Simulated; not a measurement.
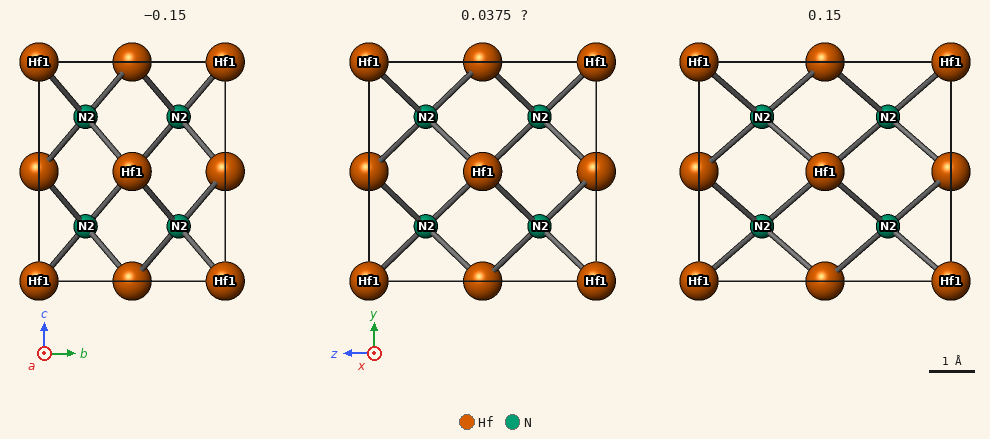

A crystal of HfN (F-43m): the cell is strained along z alone, with the atoms kept at their fractional coordinates. x, y and z are the Cartesian axes of the input. The picture is a ball-and-stick view of the conventional cell (4 times the calculation's cell), seen along the a axis. Lengths and directions refer to the drawn axes.

Method: DFT PBEsol, scalar-relativistic, plane waves, PAW. Settings: plane-wave cutoff 420 eV; k-point mesh 16 × 16 × 16; occupations gaussian; smearing width 0.15 eV; no spin polarisation. Energies (free energies at the smearing named) are counted from the cell as listed in its source, which wasn't relaxed.

```tsv
strain	energy change (meV/atom)
−0.1500	250
−0.1125	125
−0.0750	42
0.0000	0
0.0375	?
0.0750	104
0.1125	202
0.1500	325
```

### Fill in the missing row.

A straight line between the two neighbours gives 52 meV/atom. A cubic through the four nearest rows (−0.0750, 0.0000, 0.0750, 0.1125) gives, with Lagrange weights, (−0.0500)(42) + (0.5000)(0) + (0.7500)(104) + (−0.2000)(202) = 36 meV/atom. The calculation gives 35 meV/atom, so the cubic is 1 meV/atom too high and the straight line 17 meV/atom too high, as the curve bends upwards here.

The whole profile:

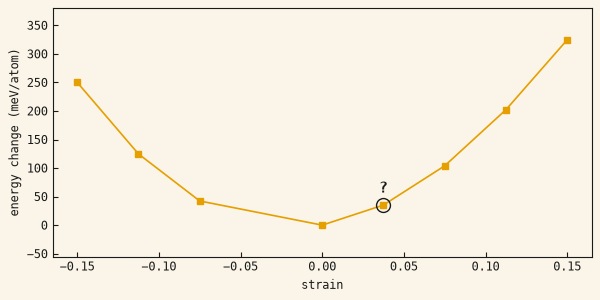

Run times: 8 of the runs behind this (PBEsol single point; inputs of 2 atoms) needed 5.9 to 14 s of wall time each (median 12 s), on one thread of Intel Xeon at 2.7 GHz (where recorded). Some hosts were shared with other jobs. The program was a development build.
